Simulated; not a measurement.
Input of the run:

```yaml
crystal:
  lattice:
    - [1.4954021916, 0.8633708579, 5.2541103959]
    - [-1.4954021916, 0.8633708579, 5.2541103959]
    - [0.0, -1.7267417157, 5.2541103959]
  atoms:
    - { symbol: Cr, position: [0.0, 0.0, 0.0], spin: 3.0 }
    - { symbol: Na, position: [0.5, 0.5, 0.5] }
    - { symbol: O, position: [0.73280372, 0.73280372, 0.73280372] }
    - { symbol: O, position: [0.26719628, 0.26719628, 0.26719628] }
hamiltonian:
  xc: revpbe
  pseudopotentials: { kind: paw }
magnetization:
  spin_polarized: true
kpoints:
  mp_grid: { grid: [10, 10, 10] }
  band_path:
    path:
      - [[0.0, 0.0, 0.0], [0.5, 0.0, 0.0], [0.5, 0.1846680187, -0.1846680187]]
      - [[0.8153319813, 0.5, 0.1846680187], [0.5, 0.5, 0.5], [0.0, 0.0, 0.0], [0.3423340093, 0.0, -0.3423340093]]
      - [[0.6576659907, 0.3423340093, 0.0], [0.5, 0.5, 0.0], [0.6576659907, 0.6576659907, 0.1846680187], [0.5, 0.5, 0.5]]
      - [[0.5, 0.0, 0.0], [0.8153319813, 0.3423340093, 0.3423340093]]
    npoints: 14
scf:
  occupations: { method: fermi_dirac, width: 0.05 }
  n_extra_bands: 10
output:
  forces: true
  stress: true
  eigenvalues: true
  fatbands: true
```

System: NaCrO2, space group R-3m, 4 atoms in the primitive cell.

revPBE, built-in PAW, collinear spin, ferromagnetic start, no spin-orbit coupling, 10×10×10 k mesh, 420 eV cutoff.

Predict the main features of the band structure and density of states. The path is Γ–L–B1|B–Z–Γ–X|Q–F–P1–Z|L–P.

A semiconductor. The gap along this path is 1.46 eV and indirect, from the valence-band top between B and Z to the conduction-band bottom at F; the smallest direct gap within one spin is 1.85 eV, between P1 and Z. The top filled level has spin up and the bottom empty one spin down. The two spin channels differ: the cell has a net moment of 3.0 μB, with spin up in the majority.

The run ends ferromagnetic, with 3.00 μB a cell. A cell with one magnetic atom can't hold antiferromagnetic order, which such compounds often take. The PAW data sets were made with another functional. LDA, GGA and most meta-GGA functionals understate gaps. The cell is at 8 GPa in this functional. The cell is a database's computed one. In reduced coordinates of the cell that was run, L is (0.5, 0, 0), B1 is (0.5, 0.185, −0.185), B is (0.815, 0.5, 0.185), Z is (0.5, 0.5, 0.5), X is (0.342, 0, −0.342), Q is (0.658, 0.342, 0), F is (0.5, 0.5, 0), P1 is (0.658, 0.658, 0.185) and P is (0.815, 0.342, 0.342).

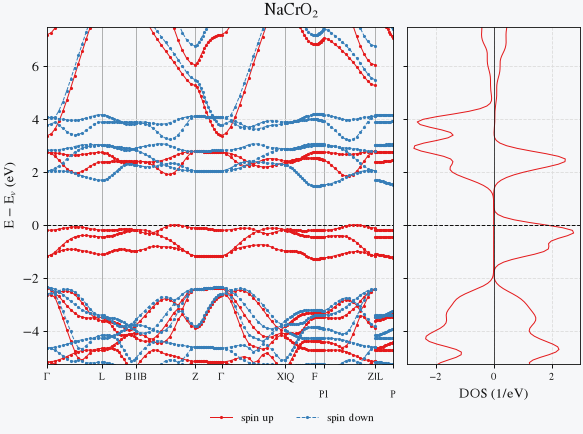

Band structure and density of states. Energies are counted from the top of the valence band. Spin-down states are drawn negative. The DOS curve is built from the levels of the k mesh with Gaussians 0.55 eV wide, which also blur the band edges; ripples of that width can come from the mesh.

Timing: a run of the revPBE band structure behind this (4 atoms in its input) took 13 s on 2 threads of Arm Neoverse V2, with a peak memory of 0.47 GiB. Command: `dft run input.yaml --threads 2 --pin off --max-ram 5632MiB --backend cpu --events-out ev --progress --plain --runs-dir out`. The host was shared, and the program was a development build.
